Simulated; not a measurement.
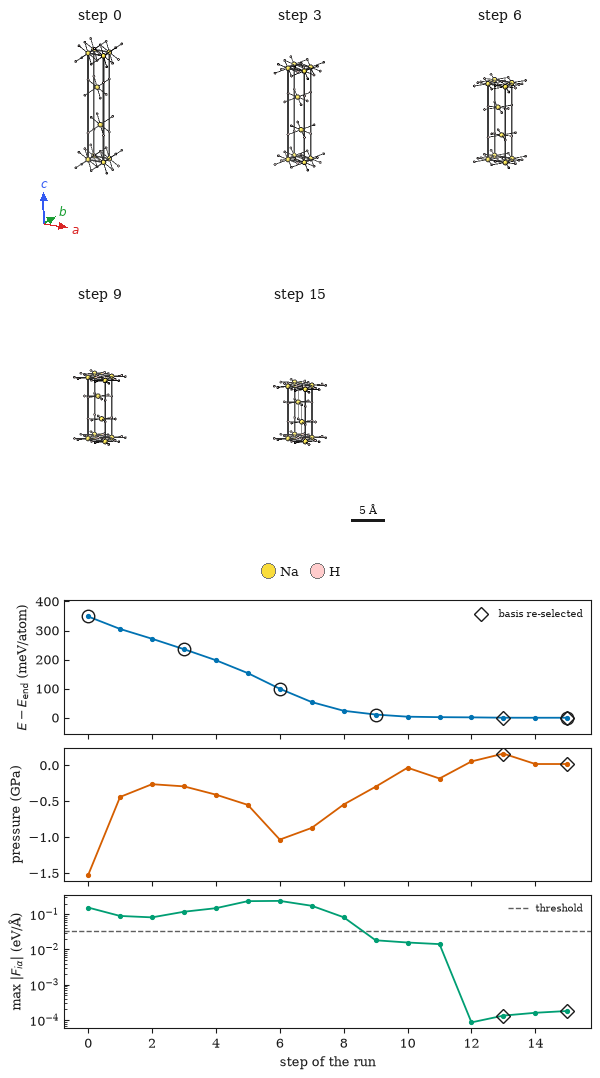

Frames of a relaxation of solid NaH₂ (set up in R-3m) (coarse preliminary run), marked on the history of the run. Style: ball-and-stick. Shown: the conventional cell (3 times the calculation's cell), slightly off an axis. Lengths and directions refer to the drawn axes.

Case: 1 of 2 Na taken out, relaxed.

Theory: DFT PBE, scalar-relativistic, plane waves, PAW. Settings: plane-wave cutoff 420 eV; k-point mesh 6 × 6 × 6; occupations gaussian; smearing width 0.1 eV; no spin polarisation; cell and atoms relaxed; force threshold 0.0325 eV/Å; at most 70 steps.

> Describe the path.

The largest moves relative to the cell, 0.61 Å, are those of H atoms. Na stays in place. The drawn cell changes as follows: a = b 3.417 → 3.826 Å (+12.0 %), c 16.739 → 8.217 Å (−50.9 %); the volume changes by −38.4 %. Near-neighbour distances that change, for instance: H–Na 4.185 → 2.661 Å, H–Na 2.416 → 2.210 Å. Among the angles between lasting bonds that change: Na–H–Na 90.0° → 119.9°, H–Na–H 90.0° → 119.9°, H–Na–H 90.0° → 60.1°. The space group stays R-3m (No. 166). Over 13 accepted moves (15 points after the start) the energy falls by 348 meV per atom. The largest force component goes from 0.15 to 0.00018 eV/Å. The pressure goes from −1.53 to 0.02 GPa. At 2 points the geometry stayed and the basis and grid were re-selected for the new cell (energy shift of 1.2 meV per atom at most each time). Energy changes below include the shifts from bases selected anew. From step 0 to 3: H atoms move most (0.33 Å), volume −3.7 %, energy −113 meV per atom. From step 3 to 6: H atoms move most (0.26 Å), volume −7.6 %, energy −136 meV per atom. From step 6 to 9: H atoms move most (0.29 Å), volume −20.5 %, energy −88.7 meV per atom. From step 9 to 15: volume −13.0 %, energy −11.0 meV per atom.

Timing: the PBE cell relaxation behind this (3 atoms in its input) took 10 s of wall time on 2 threads of Intel Xeon at 2.8 GHz (Skylake/Cascade Lake), with a peak memory of 0.38 GiB. Command: `dft run input.yaml --threads 2 --pin off --max-ram 5120MiB --backend cpu --events-out ev --progress --plain --runs-dir out`. The host was shared with other jobs. The program was a development build.
